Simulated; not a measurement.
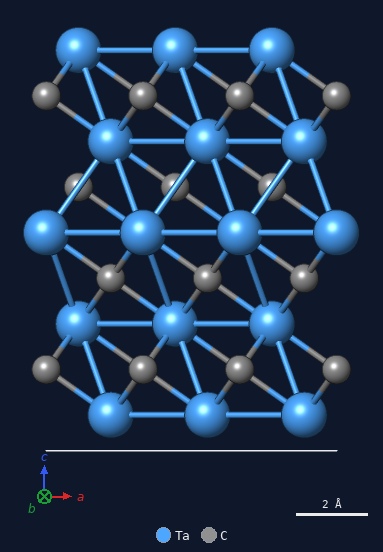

This is a (1 1 1) slab of TaC as cut from the relaxed bulk. A ball-and-stick model of the 3 × 3 repeat of the cell, outlined in the plane, without the vacuum, seen along the b axis.

Computed with an electronic-structure code, DFT r2SCAN, scalar-relativistic, plane waves, PAW. (plane-wave cutoff 500 eV; occupations gaussian; smearing width 0.1 eV; no spin polarisation) The k-mesh is chosen for each cell (12×12×13, 12×12×1).

The variant: The atoms of the slab are relaxed at the bulk's in-plane cell.

> Predict the response.

The slab isn't stoichiometric; relaxing it gains 0.352 J/m². The top spacing, between the Ta and C planes, goes from 1.29 to 1.11 Å (−14.2 %), the bottom one (Ta to C) from 1.29 to 1.11 Å (−14.2 %). The work function of the top face goes from 4.91 to 4.78 eV. The lattice vectors keep their values. The largest moves relative to the structure's centre, 0.14 Å, are those of Ta atoms. By element the largest moves are Ta 0.14 Å, C 0.05 Å. Some distances before and after: Ta–Ta 3.155 → 3.035 to 3.165 Å, C–Ta 2.231 → 2.131 to 2.251 Å.

Drawn alike, the variant:

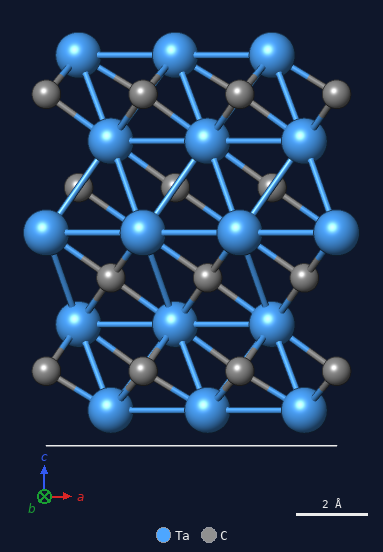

Wall times, where recorded: r2SCAN single point (2 runs, 2 to 9 atoms), 10 to 46 s each on 1 to 2 threads; r2SCAN relaxation (9 atoms), 4.9 min on one thread. They ran on Intel Xeon Platinum 8259CL (Skylake/Cascade Lake), where recorded. Each time covers all that its run computed. Some hosts were shared, so the times are rough. The program was a development build.
